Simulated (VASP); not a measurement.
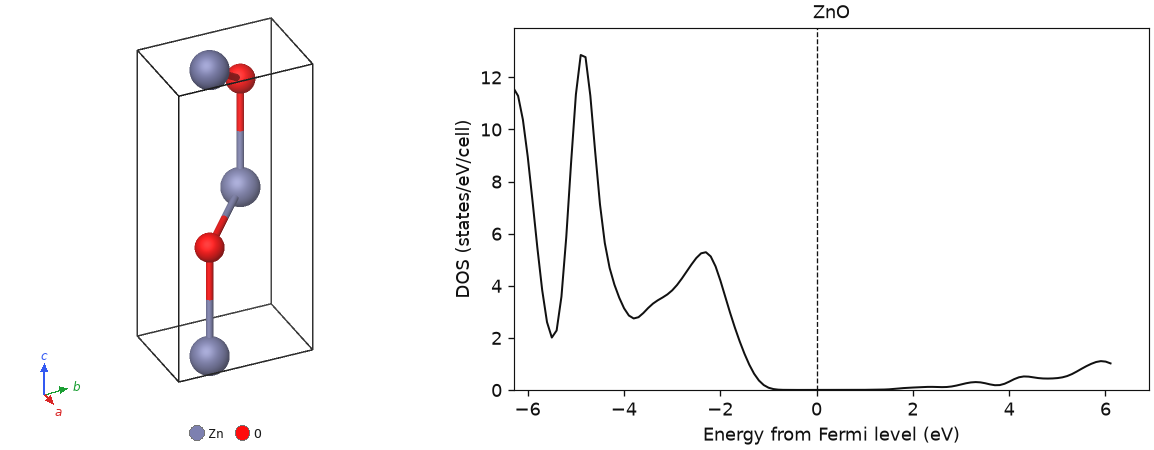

Density of states of wurtzite ZnO, space group P6_3mc (No. 186), 4 atoms in the cell (a = 3.237 Å, c = 5.224 Å (hexagonal axes)), beside the structure. Level of theory: TB-mBJ, VASP PAW PBE potentials, release 64 (Zn, O), no spin polarisation, no spin-orbit coupling, 9×9×5 k mesh, 520 eV cutoff, Gaussian smearing of 0.03 eV; code VASP. Energies are counted from the Fermi level, put mid-gap where there is a gap. The DOS curve is built from the levels of the k mesh with Gaussians 0.55 eV wide, which also blur the band edges; ripples of that width can come from the mesh.

There is a gap; over the k points computed it is 2.57 eV (direct to within 0.02 eV). Within the window shown, the tallest peak of the filled states lies 3.6 eV under the valence-band top, at about 13 states per eV and cell.

The PAW data sets were made with another functional. This is a model potential built to give gaps, with no total energy. The cell was relaxed beforehand with PBEsol.

Cost: the TB-mBJ band structure behind this (4 atoms in its input) needed 1.8 min on one MPI rank of Intel Xeon 6975P-C (Granite Rapids). Command: `mpirun -np 1 vasp_std > vasp.out`. The host was shared with other jobs.
